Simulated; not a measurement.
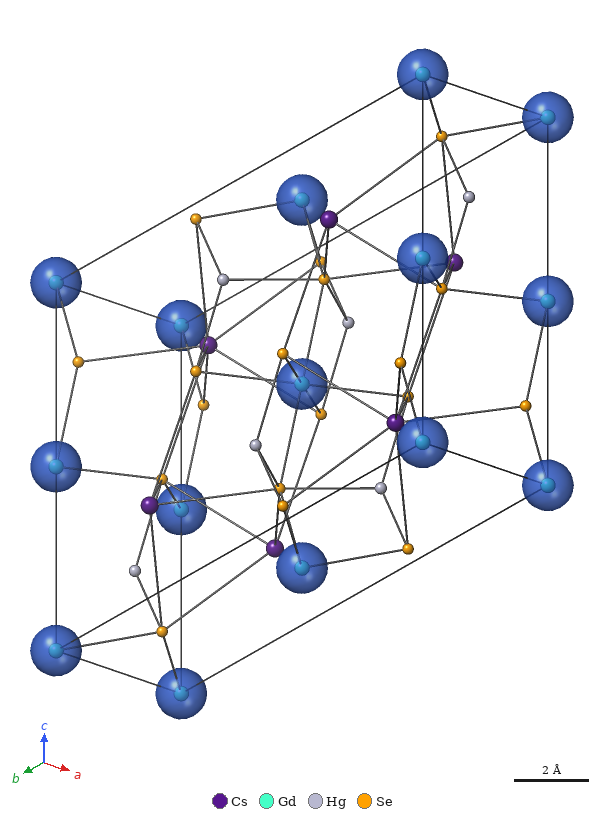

CsGdHgSe₃. Isosurfaces of the spin density (up minus down) at +1 (blue) and −1 e/Å³ (red), seen at an oblique angle. Sticks mark near contacts.

Space group Cmcm; spin-polarised.

Computed with an electronic-structure code, DFT PBE, scalar-relativistic, plane waves, PAW.

In a PAW calculation such maps are meaningful between the atoms, not at the nuclei.

```
Cs Gd Hg Se
1.0
     4.34262    0.00000    0.00000
     0.00000   16.36358    0.00000
     0.00000    0.00000   11.23291
Cs Gd Hg Se
4 4 4 12
Direct
  0.00000 0.74456 0.25000
  0.50000 0.24456 0.25000
  0.00000 0.25544 0.75000
  0.50000 0.75544 0.75000
  0.00000 0.00000 0.00000
  0.50000 0.50000 0.00000
  0.00000 0.00000 0.50000
  0.50000 0.50000 0.50000
  0.00000 0.45565 0.25000
  0.50000 0.95565 0.25000
  0.00000 0.54435 0.75000
  0.50000 0.04435 0.75000
  0.00000 0.38145 0.04305
  0.50000 0.88145 0.04305
  0.00000 0.61855 0.54305
  0.50000 0.11855 0.54305
  0.00000 0.61855 0.95695
  0.50000 0.11855 0.95695
  0.00000 0.38145 0.45695
  0.50000 0.88145 0.45695
  0.00000 0.06066 0.25000
  0.50000 0.56066 0.25000
  0.00000 0.93934 0.75000
  0.50000 0.43934 0.75000
```

Which atoms carry the moments, and with what signs?

The spin density sits on Gd: +6.9 μB (×4) in one cell of 24 atoms: parallel moments (a ferromagnetic arrangement) in this solution. The cell of the calculation (12 atoms) carries 14.0 μB of net spin moment. Only one sign reaches the isovalue.

Timing: the PBE cell relaxation behind this (12 atoms in its input) needed 6.4 min of wall time on 8 threads of Arm Neoverse V2, with a peak memory of 3.9 GiB. The command was `dft run input.yaml --threads 8 --pin off --max-ram 14336MiB --backend cpu --events-out ev --progress --plain --runs-dir out`. The host was shared, and the program was a development build.
